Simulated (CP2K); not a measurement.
## Energy of Bi along an even scaling of the cell

System: Bi (P2/m, 2 atoms in the cell).
Method: Kohn-Sham DFT of a periodic cell, PBEsol, GTH-PBE with UZH-TZVP basis, no spin polarisation (CP2K 2026.2).

The 6 runs differ only in the geometry, by an even scaling of the cell at fixed fractional positions. The structure derives from a Materials Project entry.

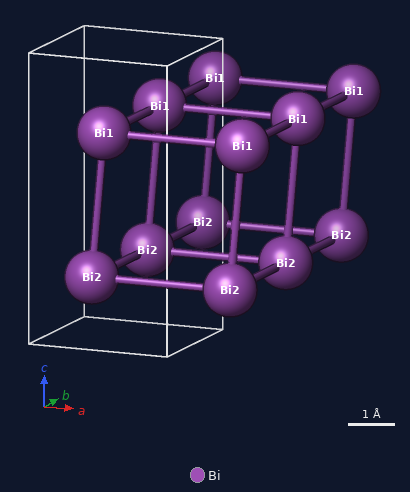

Figure 1. The structure of run 4 (ball-and-stick view of the cell of the calculation, repeated 2 × 2 × 1, seen slightly off an axis; atoms are numbered from 1 in the order of the input).

## Input of run 4
```
&GLOBAL
  PROJECT bi_eos
  RUN_TYPE ENERGY_FORCE
  PRINT_LEVEL LOW
&END GLOBAL
&FORCE_EVAL
  METHOD QS
  STRESS_TENSOR ANALYTICAL
  &DFT
    BASIS_SET_FILE_NAME BASIS_MOLOPT_UZH
    POTENTIAL_FILE_NAME POTENTIAL_UZH
    WFN_RESTART_FILE_NAME previous-RESTART.kp
    &MGRID
      CUTOFF 450
      REL_CUTOFF 60
      NGRIDS 5
    &END MGRID
    &QS
      METHOD GPW
      EPS_DEFAULT 1.0E-10
    &END QS
    &KPOINTS
      SCHEME MONKHORST-PACK 8 8 4
      GAMMA_CENTERED T
      SYMMETRY T
      SYMMETRY_BACKEND SPGLIB
    &END KPOINTS
    &SCF
      SCF_GUESS RESTART
      EPS_SCF 1.0E-6
      MAX_SCF 100
      ADDED_MOS 10
      CHOLESKY OFF
      EPS_EIGVAL 1.0E-7
      &DIAGONALIZATION ON
        ALGORITHM STANDARD
      &END DIAGONALIZATION
      &MIXING ON
        METHOD BROYDEN_MIXING
        ALPHA 0.4
        BETA 1.5
        NBUFFER 8
      &END MIXING
      &SMEAR ON
        METHOD FERMI_DIRAC
        ELECTRONIC_TEMPERATURE [K] 580.226
      &END SMEAR
    &END SCF
    &XC
      &XC_FUNCTIONAL
        &GGA_X_PBE_SOL
        &END GGA_X_PBE_SOL
        &GGA_C_PBE_SOL
        &END GGA_C_PBE_SOL
      &END XC_FUNCTIONAL
    &END XC
    &PRINT
      &KPOINTS ON
      &END KPOINTS
      &MULLIKEN ON
      &END MULLIKEN
      &MO ON
        ENERGIES T
        OCCUPATION_NUMBERS T
        &EACH
          QS_SCF 0
        &END EACH
        ADD_LAST NUMERIC
      &END MO
    &END PRINT
  &END DFT
  &SUBSYS
    &CELL
      A 3.2598230713 0.0000000000 0.0000000000
      B 0.0000000000 3.2429793280 0.0000000000
      C -0.0809877086 0.0000000000 6.4865647921
      PERIODIC XYZ
    &END CELL
    &COORD
      Bi  1.7134431463 0.0000000000 4.8621855502
      Bi  1.4653922164 0.0000000000 1.6243792419
    &END COORD
    &KIND Bi
      BASIS_SET TZVP-MOLOPT-PBE-GTH-q5
      POTENTIAL GTH-PBE-q5
    &END KIND
    &PRINT
      &ATOMIC_COORDINATES ON
      &END ATOMIC_COORDINATES
      &CELL ON
      &END CELL
    &END PRINT
  &END SUBSYS
  &PRINT
    &FORCES ON
    &END FORCES
    &STRESS_TENSOR ON
    &END STRESS_TENSOR
  &END PRINT
&END FORCE_EVAL
```

Command:
```bash
OMP_NUM_THREADS=1 cp2k.psmp -i bi_eos.inp -o bi_eos.out
```

Lattice vectors (Å) and fractional positions of run 4:
```
   3.259823    0.000000    0.000000
   0.000000    3.242979    0.000000
  -0.080988    0.000000    6.486565
Bi  0.544247  0.000000  0.749578
Bi  0.455753  0.000000  0.250422
```

Run 5 differs from it as follows:
```diff
-      A 3.2598230713 0.0000000000 0.0000000000
-      B 0.0000000000 3.2429793280 0.0000000000
-      C -0.0809877086 0.0000000000 6.4865647921
+      A 3.2809913467 0.0000000000 0.0000000000
+      B 0.0000000000 3.2640382254 0.0000000000
+      C -0.0815136175 0.0000000000 6.5286865229
-      Bi  1.7134431463 0.0000000000 4.8621855502
-      Bi  1.4653922164 0.0000000000 1.6243792419
+      Bi  1.7245697123 0.0000000000 4.8937590683
+      Bi  1.4749080169 0.0000000000 1.6349274546
```

## Results, with one run withheld

```csv
run,volume per atom (Å³),"free energy per atom, from the lowest run given (meV)",pressure (GPa)
1,31.597,54.21,6.09
2,32.270,31.98,4.53
3,32.942,15.95,3.13
4,34.286,0.00,0.76
5,34.959,?,?
6,35.631,1.95,−1.15
```

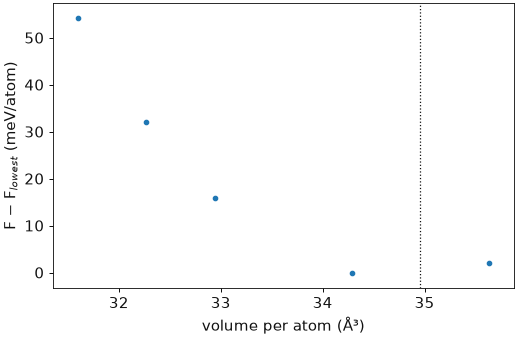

Figure 2. Free energy per atom of the runs given; the dotted line marks run 5.

Fit the runs given and predict run 5.

A cubic polynomial in V^(−2/3) (the Birch–Murnaghan form), fitted to the 5 runs given, misses them by at most 0.01 meV per atom. With x = V^(−2/3) − 0.09663 Å⁻², it reads F = 9.861 + 7951.2 x + 1.4452e+06 x² + 4.387e+06 x³ (meV per atom). At run 5 it gives −1.03 meV per atom, and the run itself gives −1.02. The slope of the fit gives a pressure −dF/dV of −0.25 GPa there, and the run prints −0.25 GPa. The fit has its minimum at 34.785 Å³ per atom, where V d²F/dV² gives 50.8 GPa. Cell shape and fractional positions are held, so this is the stiffness under even scaling; the relaxed bulk modulus wasn't computed.

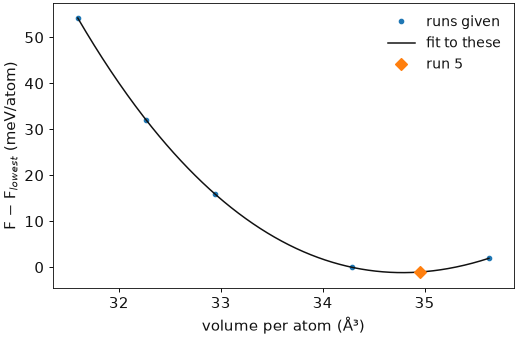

Figure 3. The fit and the withheld run.

## Some lines of the output (run 5)
```
[...]
 CELL| Volume [angstrom^3]:                                            69.917540
 CELL_REF| Volume [angstrom^3]:                                        69.917540
                        Smear method:                                FERMI_DIRAC
  Step     Update method      Time    Convergence         Total energy    Change
  Fermi energy:                                                 0.16176828670833
  Total energy:                                               -10.95096081787450
  Total energy (extrapolated to T->0):                        -10.95069337053381
 MO| E(Fermi):            0.161768 a.u.          4.401939 eV
 MO| Band gap:            0.046766 a.u.          1.272559 eV
 MO| Band gap:            0.183920 a.u.          5.004718 eV
 MO| Band gap:            0.173010 a.u.          4.707837 eV
 MO| Band gap:            0.190867 a.u.          5.193742 eV
 MO| Band gap:            0.183542 a.u.          4.994419 eV
 MO| Band gap:            0.200806 a.u.          5.464200 eV
```

Notes: Spin–orbit coupling is left out, which matters for Bi.

Cost: 6 timed runs behind this (PBEsol single point; inputs of 2 atoms) took 22 to 26 s of wall time each (median 23 s), on one thread of Intel Xeon Platinum 8488C (Sapphire Rapids). The hosts were shared, so the times are rough.
